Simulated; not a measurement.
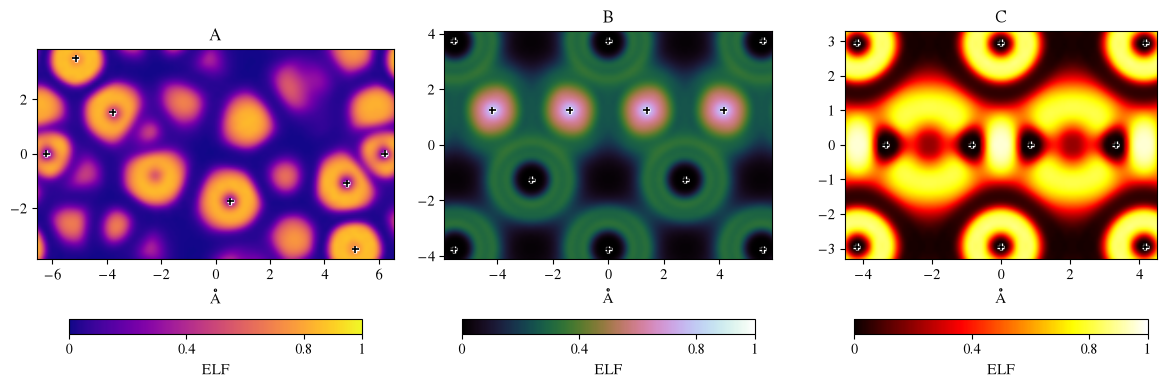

The electron localisation function of 3 systems, each on a plane through atoms (crosses mark nuclei in the plane).

Level of theory: DFT PBEsol, scalar-relativistic, plane waves, PAW.

System 1: SnAu, the (110) plane of the conventional cell. Space group P6₃/mmc.

```cif
data_structure
_symmetry_space_group_name_H-M 'P 1'
_symmetry_Int_Tables_number 1
_cell_length_a 4.3351
_cell_length_b 4.3351
_cell_length_c 5.5529
_cell_angle_alpha 90.000
_cell_angle_beta 90.000
_cell_angle_gamma 120.000
_cell_volume 90.38
loop_
_atom_site_label
_atom_site_type_symbol
_atom_site_fract_x
_atom_site_fract_y
_atom_site_fract_z
_atom_site_occupancy
Sn1 Sn 0.33333 0.66667 0.25000 1
Sn2 Sn 0.66667 0.33333 0.75000 1
Au1 Au 0.00000 0.00000 0.00000 1
Au2 Au 0.00000 0.00000 0.50000 1
```

System 2: SrB6, the (011̄) plane of the conventional cell. Space group Pm-3m.

```
Sr B
1.0
     4.17282    0.00000    0.00000
     0.00000    4.17282    0.00000
     0.00000    0.00000    4.17282
Sr B
1 6
Cartesian
  0.0000 0.0000 0.0000
  2.0864 2.0864 0.8464
  2.0864 2.0864 3.3264
  0.8464 2.0864 2.0864
  3.3264 2.0864 2.0864
  2.0864 0.8464 2.0864
  2.0864 3.3264 2.0864
```

System 3: CaMoO4, the (111) plane of the conventional cell. Space group I4₁/a; computed without spin polarisation.

```cif
data_structure
_symmetry_space_group_name_H-M 'P 1'
_symmetry_Int_Tables_number 1
_cell_length_a 5.2047
_cell_length_b 5.2047
_cell_length_c 11.3060
_cell_angle_alpha 90.000
_cell_angle_beta 90.000
_cell_angle_gamma 90.000
_cell_volume 306.26
loop_
_atom_site_label
_atom_site_type_symbol
_atom_site_fract_x
_atom_site_fract_y
_atom_site_fract_z
_atom_site_occupancy
Ca1 Ca 0.00000 0.50000 0.25000 1
Ca2 Ca 0.50000 0.00000 0.75000 1
Ca3 Ca 0.00000 0.00000 0.00000 1
Ca4 Ca 0.50000 0.50000 0.50000 1
Mo1 Mo 0.50000 0.00000 0.25000 1
Mo2 Mo 0.00000 0.50000 0.75000 1
Mo3 Mo 0.00000 0.00000 0.50000 1
Mo4 Mo 0.50000 0.50000 0.00000 1
O1 O 0.65197 0.24301 0.33556 1
O2 O 0.15197 0.74301 0.83556 1
O3 O 0.25699 0.65197 0.08556 1
O4 O 0.75699 0.15197 0.58556 1
O5 O 0.34803 0.75699 0.33556 1
O6 O 0.84803 0.25699 0.83556 1
O7 O 0.74301 0.34803 0.08556 1
O8 O 0.24301 0.84803 0.58556 1
O9 O 0.34803 0.25699 0.91444 1
O10 O 0.84803 0.75699 0.41444 1
O11 O 0.24301 0.34803 0.66444 1
O12 O 0.74301 0.84803 0.16444 1
O13 O 0.15197 0.24301 0.41444 1
O14 O 0.65197 0.74301 0.91444 1
O15 O 0.25699 0.15197 0.16444 1
O16 O 0.75699 0.65197 0.66444 1
```

### Which map belongs to which system?

Panel A is system 3, CaMoO4: the plane holds Ca, Mo and O. Mo–O (1.78 Å): the ELF peaks at about 0.75 in the valence shell of O, 0.5 Å from its nucleus, and drops to about 0.35 between the two atoms. Panel B is system 1, SnAu: the plane holds Sn and Au. Au–Au (2.78 Å): the ELF is about 0.25 at the midpoint (no localised pair shows between them). Panel C is system 2, SrB6: the plane holds Sr and B. B–B (1.69 Å): the ELF peaks at about 0.95 between the atoms.

Wall times: PBEsol cell relaxation (7 atoms), 7.6 s on 2 threads; PBEsol single point (2 runs, 4 to 12 atoms), 23 to 40 s each on 2 to 4 threads. They ran on various AMD EPYC and Intel Xeon processors. Launch command of the longest: `dft run input.yaml --threads 4 --pin off --max-ram 10240MiB --backend cpu --events-out ev --progress --plain --runs-dir out`. Each time covers all that its run computed. The hosts were shared, so the times are rough. The program was a development build.
